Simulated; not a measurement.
# TmI2 (P-3m1): reference runs

Reference runs on TmI2: the cell as given and a disturbed copy.

Everything below comes from runs of the program. Logs are shortened: lines on timing, memory, paths and dates and some standing lists are left out, and cuts for length are marked.

### Step 1. The crystal as given

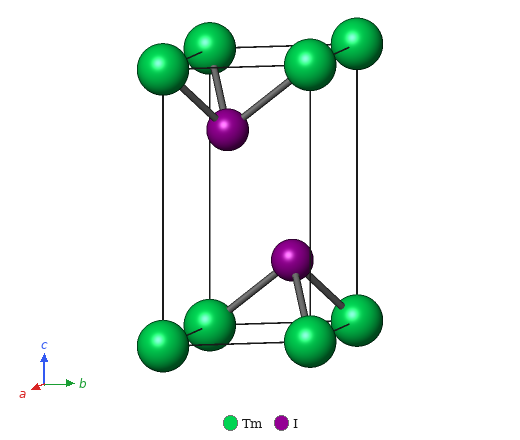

The structure, seen slightly off an axis (thulium green, iodine purple).

The cell comes from a database or a generator and needn't be the stable form of this composition.

### Step 2. Single point, PBE, collinear spin, ferromagnetic start

The input, input.yaml:

```yaml
crystal:
  lattice:
    - [4.0901500558, 0.0, 0.0]
    - [-2.0450750279, 3.5421738536, 0.0]
    - [0.0, 0.0, 7.60926633]
  atoms:
    - { symbol: Tm, position: [0.0, 0.0, 0.0], spin: 2.0 }
    - { symbol: I, position: [0.3333333333, 0.6666666667, 0.24924384] }
    - { symbol: I, position: [0.6666666667, 0.3333333333, 0.75075616] }
hamiltonian:
  xc: pbe
  pseudopotentials: { kind: paw }
magnetization:
  spin_polarized: true
kpoints:
  mp_grid: { grid: [8, 8, 4] }
scf:
  occupations: { method: fermi_dirac, width: 0.05 }
output:
  forces: true
  stress: true
  eigenvalues: true
  write_density: true
  write_potential: true
  elf: true
  volumetric_format: npy
```

Potentials or basis: built-in PAW.

Started as:

```
$ dft run input.yaml --threads 2 --pin off --max-ram 5120MiB --backend cpu --events-out ev --progress --plain --runs-dir out
```

Log:

```text
Warning: where this run starts from atoms, the 4f shell of Tm (site 0, from 0) starts with a moment of 1.50 μB, by Hund's first rule and in the place of the 2.00 μB that the deck gives it, the electrons of either spin spread evenly over its orbitals. The first iterations hold it so, then one of them chooses the order of the orbitals in the run's own bands; that SCF has its whole band count from the start. To start from spheres of the given moment, with no order chosen, type scf.initial_density.shell_occupations: []
Warning: RAYON_NUM_THREADS=2 ignored (pool sized by the plan → 2); use --threads N
Engine: dft, x86_64-unknown-linux-gnu
Pseudopotentials: kind: paw
Pseudopotential: Tm, paw, valence charge 23, recommended cutoff 420 eV (normal), Tm.paw
Pseudopotential: I, paw, valence charge 17, recommended cutoff 420 eV (normal), I.paw
Functional definition: PBE
  parameter kappa = 0.804
  parameter beta = 0.06672455060314922
  exchange = pbe_x(kappa = kappa, mu = beta*pi^2/3)
  correlation = pbe_c(beta = beta)
Crystal: 3 atoms, lattice volume = 110.243 Å³
Basis set: ecut = 420 eV, 2161 PW (Γ), exchange–correlation on 60×60×108 points (8 copies of the dense FFT grid, shifted against one another)
Bands: 36, of which v1, the nominal top of the filled ones, is band 29 counted from 1 (28 counted from 0)
Symmetry: 12 space group operations
Space group: P-3m1 (ITA 164), of the structure as read, at distance tolerance 4.8e-5 Å
Magnetic group: BNS 164.85 (UNI 1315), of the structure as read, at distance tolerance 4.8e-5 Å
k-points: 35 of 256
Non-local potential: Tm, projectors of the file, l = 0: 3, l = 1: 2, l = 2: 2, l = 3: 3
Non-local potential: I, projectors of the file, l = 0: 2, l = 1: 2, l = 2: 2, l = 3: 2
PAW form: soft (Blöchl's): semilocal exchange-correlation on the pseudo side does not see the compensation charge
PAW one-centre angular grid: Tm, 590 points (default); XC on 64 Gauss nodes
PAW one-centre angular grid: I, 590 points (default); XC on 64 Gauss nodes
Initial density: superposition of atomic densities (chi_scale 0.1, normalization cell, long waves kept (reshape's long-wave potential 0.24 eV rms))
Initial wavefunctions: pseudopotential atomic-orbital guess
Functional: x = pbe(κ = 0.804, μ = 0.2195149727645171), c = pbe(β = 0.06672455060314922)
SCF iter   1: F=—  HF=-27965.446671 eV  |F-HF|=—  |Δ(HF+E_count)|=         —  Δρ=1.01e-1 (↑5.69e-2 ↓1.01e-1)  dr2=8.36e1  dr2_m=8.39e-1  M=1.088 μB ∫|m|=1.091 μB  β_m=0.30  ethr=3.10e-3  ⟨swp⟩=7.0  Hψ=10294  notcnv=0
preconditioner: auto → Kerker (q_TF=auto, 2.444 Å⁻¹)  [metal: Δε(μ)=0.013 eV  Ē_g=10.057 eV  σ=0.050 eV  W_gap=0.06  n_scr=34 (ndim 8)  ℏωp=19.0 eV  f_vac=0.131  D(μ)=3.23/eV (n_scr^D=22)]
spin=Collinear: Kerker preconditioning applied to the charge; magnetization (m = ρ↑ − ρ↓) channel mixes plain (no charge-response kernel on spin).
SCF iter   2: F=—  HF=-27950.683454 eV  |F-HF|=—  |Δ(HF+E_count)|=    1.48e1  Δρ=4.68e-2 (↑2.74e-2 ↓4.68e-2)  dr2=2.67e1  dr2_m=2.94e-1  M=1.024 μB ∫|m|=1.046 μB  β_m=0.39  ethr=3.10e-3  ⟨swp⟩=4.1  Hψ=7151  notcnv=0  defer=104
SCF iter   3: F=—  HF=-27946.397298 eV  |F-HF|=—  |Δ(HF+E_count)|=    4.29e0  Δρ=4.01e-2 (↑1.98e-2 ↓4.01e-2)  dr2=1.24e1  dr2_m=1.39e-1  M=1.000 μB ∫|m|=1.004 μB  β_m=0.37  ethr=3.10e-3  ⟨swp⟩=4.9  Hψ=6298  notcnv=0  defer=110
SCF iter   4: F=—  HF=-27941.806505 eV  |F-HF|=—  |Δ(HF+E_count)|=    4.59e0  Δρ=8.14e-3 (↑8.14e-3 ↓8.00e-3)  dr2=2.20e0  dr2_m=2.12e-4  M=1.000 μB ∫|m|=1.016 μB  β_m=0.56  ethr=3.10e-3  ⟨swp⟩=4.9  Hψ=6244  notcnv=0  defer=130
SCF iter   5: F=—  HF=-27941.693337 eV  |F-HF|=—  |Δ(HF+E_count)|=   1.13e-1  Δρ=9.31e-3 (↑6.76e-3 ↓9.31e-3)  dr2=8.53e-1  dr2_m=3.96e-3  M=1.000 μB ∫|m|=1.025 μB  β_m=0.78  ethr=3.10e-3  ⟨swp⟩=3.4  Hψ=4169  notcnv=0  defer=116
SCF iter   6: F=—  HF=-27941.579181 eV  |F-HF|=—  |Δ(HF+E_count)|=   1.14e-1  Δρ=2.85e-3 (↑2.70e-3 ↓2.85e-3)  dr2=2.49e-1  dr2_m=2.08e-3  M=1.007 μB ∫|m|=1.100 μB  β_m=0.84  ethr=1.50e-3  ⟨swp⟩=3.7  Hψ=6002  notcnv=0  defer=97
SCF iter   7: F=—  HF=-27941.558433 eV  |F-HF|=—  |Δ(HF+E_count)|=   2.07e-2  Δρ=1.78e-3 (↑1.78e-3 ↓1.46e-3)  dr2=7.52e-2  dr2_m=5.23e-4  M=1.012 μB ∫|m|=1.127 μB  β_m=0.92  ethr=4.37e-4  ⟨swp⟩=3.4  Hψ=3913  notcnv=0  defer=99
SCF iter   8: F=—  HF=-27941.561037 eV  |F-HF|=—  |Δ(HF+E_count)|=   2.60e-3  Δρ=1.46e-3 (↑5.67e-4 ↓1.46e-3)  dr2=3.94e-3  dr2_m=4.26e-4  M=1.008 μB ∫|m|=1.129 μB  β_m=0.96  ethr=1.32e-4  ⟨swp⟩=3.8  Hψ=4501  notcnv=0  defer=98
SCF iter   9: F=—  HF=-27941.560520 eV  |F-HF|=—  |Δ(HF+E_count)|=         —  Δρ=3.58e-3 (↑4.62e-4 ↓3.58e-3)  dr2=2.83e-3  dr2_m=3.47e-3  M=1.017 μB ∫|m|=1.154 μB  β_m=0.96  ethr=6.92e-6  ⟨swp⟩=2.0  Hψ=4800  notcnv=0  defer=97
Mixer restart at iter 9: flushing history
iteration 9: the lowest order of the open f orbitals that was found in this iteration's bands is taken; the next order that was found lies 19 meV over it there
SCF iter  10: F=—  HF=-27941.631168 eV  |F-HF|=—  |Δ(HF+E_count)|=         —  Δρ=8.68e-4 (↑8.68e-4 ↓4.63e-4)  dr2=4.74e-4  dr2_m=3.40e-4  M=1.021 μB ∫|m|=1.166 μB  β_m=0.96  ethr=4.96e-6  ⟨swp⟩=3.1  Hψ=5774  notcnv=0  defer=98
Mixer restart at iter 10: flushing history
SCF iter  11: F=—  HF=-27941.634266 eV  |F-HF|=—  |Δ(HF+E_count)|=         —  Δρ=1.95e-3 (↑1.02e-3 ↓1.95e-3)  dr2=6.63e-3  dr2_m=2.23e-4  M=1.023 μB ∫|m|=1.179 μB  β_m=0.96  ethr=8.32e-7  ⟨swp⟩=3.5  Hψ=5656  notcnv=0  defer=100
Mixer restart at iter 11: flushing history
SCF iter  12: F=—  HF=-27941.656729 eV  |F-HF|=—  |Δ(HF+E_count)|=   2.25e-2  Δρ=3.91e-3 (↑3.37e-3 ↓3.91e-3)  dr2=3.62e-2  dr2_m=8.18e-5  M=1.021 μB ∫|m|=1.169 μB  β_m=0.60  ethr=8.32e-7  ⟨swp⟩=6.1  Hψ=8615  notcnv=0  defer=98  recentre
SCF iter  13: F=—  HF=-27941.631847 eV  |F-HF|=—  |Δ(HF+E_count)|=   2.49e-2  Δρ=4.07e-4 (↑9.64e-5 ↓4.07e-4)  dr2=2.17e-4  dr2_m=5.02e-5  M=1.023 μB ∫|m|=1.179 μB  β_m=0.81  ethr=8.32e-7  ⟨swp⟩=5.2  Hψ=7927  notcnv=0  defer=98
SCF iter  14: F=—  HF=-27941.632008 eV  |F-HF|=—  |Δ(HF+E_count)|=   1.61e-4  Δρ=1.13e-4 (↑8.42e-5 ↓1.13e-4)  dr2=1.50e-5  dr2_m=9.21e-6  M=1.024 μB ∫|m|=1.185 μB  β_m=0.76  ethr=3.81e-7  ⟨swp⟩=2.5  Hψ=4734  notcnv=0  defer=98
SCF iter  15: F=—  HF=-27941.632010 eV  |F-HF|=—  |Δ(HF+E_count)|=   1.83e-6  Δρ=2.76e-5 (↑2.76e-5 ↓2.64e-5)  dr2=1.30e-5  dr2_m=1.97e-7  M=1.024 μB ∫|m|=1.184 μB  β_m=0.88  ethr=2.64e-8  ⟨swp⟩=2.3  Hψ=4599  notcnv=0  defer=98
SCF iter  16: F=—  HF=-27941.632014 eV  |F-HF|=—  |Δ(HF+E_count)|=   4.53e-6  Δρ=3.05e-5 (↑1.43e-5 ↓3.05e-5)  dr2=4.08e-6  dr2_m=8.06e-8  M=1.024 μB ∫|m|=1.184 μB  β_m=0.92  ethr=2.28e-8  ⟨swp⟩=2.0  Hψ=3647  notcnv=0  defer=98
SCF iter  17: F=—  HF=-27941.632014 eV  |F-HF|=—  |Δ(HF+E_count)|=   3.12e-7  Δρ=1.47e-5 (↑9.91e-6 ↓1.47e-5)  dr2=1.25e-6  dr2_m=7.13e-9  M=1.024 μB ∫|m|=1.184 μB  β_m=0.96  ethr=7.16e-9  ⟨swp⟩=2.1  Hψ=3448  notcnv=0  defer=98
SCF iter  18: F=—  HF=-27941.632014 eV  |F-HF|=—  |Δ(HF+E_count)|=   2.41e-7  Δρ=1.16e-5 (↑4.55e-6 ↓1.16e-5)  dr2=1.69e-7  dr2_m=1.55e-8  M=1.024 μB ∫|m|=1.184 μB  β_m=0.98  ethr=2.19e-9  ⟨swp⟩=2.2  Hψ=4636  notcnv=0  defer=98
SCF iter  19: F=—  HF=-27941.632014 eV  |F-HF|=—  |Δ(HF+E_count)|=   1.90e-7  Δρ=5.05e-6 (↑1.89e-6 ↓5.05e-6)  dr2=3.50e-8  dr2_m=3.51e-9  M=1.024 μB ∫|m|=1.184 μB  β_m=0.99  ethr=2.96e-10  ⟨swp⟩=2.2  Hψ=4599  notcnv=0  defer=98
iter 20 did not close the SCF: its close was put off for a magnetic moment that had not settled (scf_convergence_deferred on its scf_iter line)
SCF iter  20: F=-27941.632014 eV  HF=-27941.632014 eV  |F-HF|=6.52e-8  |Δ(HF+E_count)|=   4.94e-8  Δρ=8.45e-6 (↑6.81e-7 ↓8.45e-6)  dr2=5.68e-8  dr2_m=1.67e-8  M=1.024 μB ∫|m|=1.184 μB  β_m=1.00  ethr=6.14e-11  ⟨swp⟩=18.1  Hψ=25280  notcnv=0
iter 21 met the thresholds in force, and the SCF goes on: an eigenvalue changes by 1.41 meV, over its tolerance of 0.50 meV (output.eigenvalues, Limitations)
SCF iter  21: F=-27941.632014 eV  HF=-27941.632014 eV  |F-HF|=3.76e-8  |Δ(HF+E_count)|=   1.26e-9  Δρ=6.17e-6 (↑7.33e-7 ↓6.17e-6)  dr2=3.59e-8  dr2_m=7.64e-9  M=1.024 μB ∫|m|=1.184 μB  β_m=0.95  ethr=6.14e-11  ⟨swp⟩=7.7  Hψ=17847  notcnv=0
SCF iter  22: F=-27941.632014 eV  HF=-27941.632014 eV  |F-HF|=1.24e-10  |Δ(HF+E_count)|=   2.04e-9  Δρ=1.98e-7 (↑1.54e-7 ↓1.98e-7)  dr2=1.32e-10  dr2_m=6.51e-12  M=1.024 μB ∫|m|=1.184 μB  ethr=6.14e-11  ⟨swp⟩=7.4  Hψ=17031  notcnv=0
SCF 1 converged in 22 iterations: F = -27941.632014 eV  dr2 = 1.32e-10
SCF converged after 22 iterations
an eigenvalue changed by more than its tolerance at an iteration that met the thresholds in force, so the SCF went on 1 time: the last check found none over its tolerance
Magnetization: 1.0238 μB (29.0119 up, 27.9881 down)
Absolute magnetization: 1.1809 μB (∫|ρ↑−ρ↓|, with the PAW one-centre terms)
Spin contamination: 0.0436 ħ² per cell (⟨S²⟩ above its minimum at these occupations)
Per-site moments (μB) at R_I (Å): [(1.0890365610505355, 1.249363885207992), (-0.0011730385831250256, 1.249363885207992), (-0.0011730385831250501, 1.249363885207992)]
Free energy (F): -27941.632014 eV
Harris-Foulkes:  -27941.632014 eV  (|F-HF|=1.24e-10)
Internal energy: -27941.550029 eV  (E = F + TS)
E sigma→0 (E₀):  -27941.591022 eV
Entropy (-TS):   -0.081985 eV (-27.328 meV/atom)
Fermi energy:    9.469585 eV
--- Per-component energies (eV) ---
  E_band       = -757.981201
  E_kinetic    = 731.380574
  E_local      = -11877.866912  (includes V_loc(G=0)·N_el)
  E_nonlocal   = 1330.711330
  E_hartree    = 5509.625497
  E_xc         = -422.562138
  E_vxc        = -453.203539  (∫ρ·V_xc dr)
  E_paw        = -17211.022416  (= ΣΔE_a)
  E_vpaw       = -1508.254121  (= ΣTr[D̂ρ^β])
  E_aug_tail   = -0.000021  (compensation charges beyond the density's cutoff)
  E_ewald      = -6001.815941
  E_smearing   = -0.081985  (= −TS)
  E_closure    = -0.000000  (closes the sum)
  Σ components = -27941.632014   (vs F -27941.632014, Δ=0.00e0)
--- Forces (eV/Å), atoms counted from 1 ---
  atom   1  Tm     0.00000000    -0.00000000     0.00000000
  atom   2  I      0.00000000     0.00000000     0.33608302
  atom   3  I      0.00000000    -0.00000000    -0.33608302
  max |Σ_I F_I| component: 2.10e-29 eV/Å
--- Stress (GPa, compression-positive) ---
        4.945760       0.000000       0.000000
        0.000000       4.945760      -0.000000
        0.000000      -0.000000       2.274197
  P = ⅓ Tr σ = 4.0552 GPa (40.552 kbar)
--- Band table (eV; the first three rows and the last of 70) ---
  k-point 0 ↑: bands = ["-41.1897", "-37.1162", "-37.1162", "-37.1161", "-37.1161", "-37.1161", "-37.1159", "-37.0986", "-37.0986", "-37.0986", "-37.0986", "-14.6836", "-14.5842", "-14.5842", "-5.4204", "-4.8611", "3.2140", "5.7887", "5.7887", "5.8497", "6.4792", "6.4792", "8.1366", "8.2651", "8.2651", "8.5158", "8.5158", "8.5357", "8.5864", "10.2951", "11.2783", "11.3338", "11.3338", "12.3973", "12.7644", "12.7644"]
  k-point 1 ↑: bands = ["-41.1897", "-37.1162", "-37.1162", "-37.1161", "-37.1161", "-37.1161", "-37.1159", "-37.0986", "-37.0986", "-37.0986", "-37.0986", "-14.6836", "-14.5842", "-14.5842", "-5.3764", "-4.9160", "3.4511", "5.3908", "5.8094", "5.8094", "6.4511", "6.4511", "8.1319", "8.2608", "8.2608", "8.5146", "8.5146", "8.5357", "8.5544", "10.7105", "11.3203", "11.3203", "11.5329", "12.4806", "12.8618", "12.8618"]
  k-point 2 ↑: bands = ["-41.1897", "-37.1161", "-37.1161", "-37.1161", "-37.1161", "-37.1160", "-37.1160", "-37.0986", "-37.0986", "-37.0986", "-37.0986", "-14.6837", "-14.5842", "-14.5842", "-5.3190", "-4.9843", "3.8316", "4.8233", "5.8320", "5.8320", "6.4211", "6.4211", "8.1290", "8.2565", "8.2565", "8.5136", "8.5136", "8.5357", "8.5373", "10.8751", "11.3071", "11.3071", "12.2702", "12.5273", "12.9671", "12.9671"]
  k-point 34 ↓: bands = ["-40.7227", "-37.1163", "-37.1163", "-37.1162", "-37.1156", "-37.1155", "-37.1154", "-37.0979", "-37.0978", "-37.0975", "-37.0975", "-14.4111", "-14.3650", "-14.3157", "-4.6879", "-4.6176", "3.7494", "4.1225", "4.5573", "4.8565", "5.1216", "5.2590", "8.9979", "9.0147", "9.0204", "9.0208", "9.3802", "9.3820", "9.4667", "10.7359", "11.5829", "12.4597", "13.4287", "13.4717", "14.0844", "14.6278"]
```

Wall time 42 s (2 threads of Intel Xeon at 2.70GHz, shared host); peak memory 0.52 GiB.

What came out:

```
Free energy            : -27941.6320 eV
Pressure               : 4.1 GPa
Band gap on the k mesh : none (metal or under the smearing width)
Net moment             : 1.02 μB per cell
Absolute moment        : 1.18 μB per cell
Site moments           : Tm +1.09; I -0.00 μB
```

Levels at points of the mesh, in eV from the Fermi level:
Spin up:
```csv
k point,band 27,band 28,band 29,band 30,band 31,band 32
"(0.00, 0.00, 0.00)",-0.95,-0.93,-0.88,0.83,1.81,1.86
"(0.00, 0.00, -0.50)",-0.96,-0.93,-0.93,1.41,1.84,1.84
"(0.00, -0.50, 0.00)",-0.99,-0.98,-0.95,0.09,2.59,3.01
"(0.00, -0.50, -0.50)",-0.99,-0.97,-0.95,0.03,2.40,2.41
```
Spin down:
```tsv
k point	band 25	band 26	band 27	band 28	band 29	band 30	band 31	band 32
(0.00, 0.00, 0.00)	-0.38	-0.36	-0.11	0.10	0.10	0.80	1.80	1.87
(0.00, 0.00, -0.50)	-0.40	-0.38	-0.12	0.09	0.09	1.41	1.84	1.84
(0.00, -0.50, 0.00)	-0.45	-0.43	-0.10	0.00	0.03	0.05	2.60	2.99
(0.00, -0.50, -0.50)	-0.45	-0.43	-0.10	-0.01	0.00	0.04	2.40	2.40
```

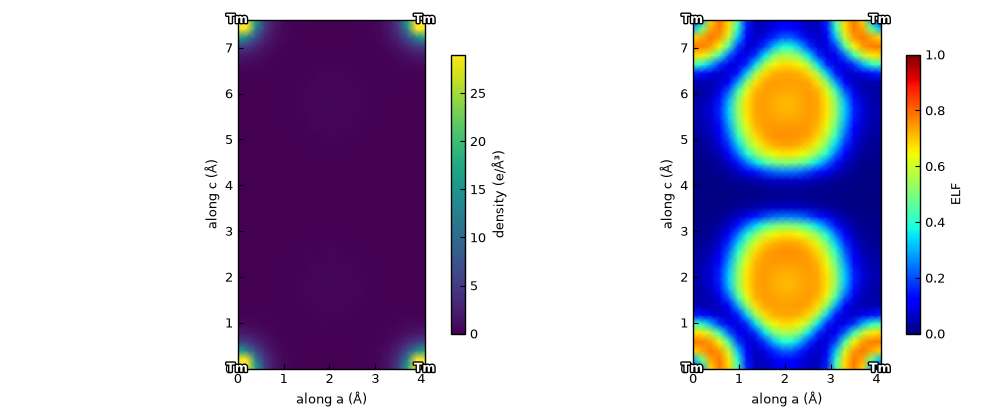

Density (left) and ELF (right) in the ac plane at y = 0.000 (fractional), which holds Tm. Only atoms in the plane are labelled; the density scale stops at 29.00 e/Å³. Both are smooth pseudo-fields of the valence electrons: close to the nuclei they are not physical.

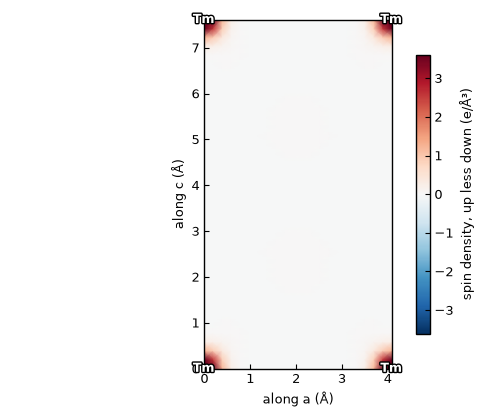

Spin density in the ac plane at y = 0.000 (fractional), which holds Tm.

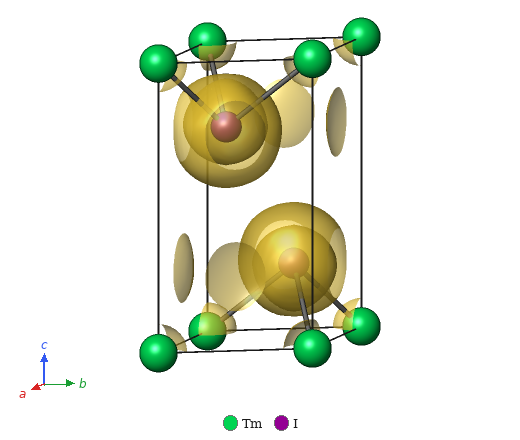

Surface of ELF = 0.70, just under the lower of the main maxima, in one cell; it is cut at the cell's faces.

Maxima of ELF: 0.80 beside I, off the lines to its neighbours, 1.3 Å from I; 0.76 on the I–Tm line, 1.2 Å from I.

Caveat: the magnetic or orbital state may not be the lowest; spin-orbit coupling is left out, which moves the levels of the heavy elements; this functional lacks dispersion, which binds the layers, so pressure and spacing across them come out too large; without U or exact exchange the place of the open f shell is unreliable, which can spoil levels, moments and volumes.

(Continued in part 2 of 2.)
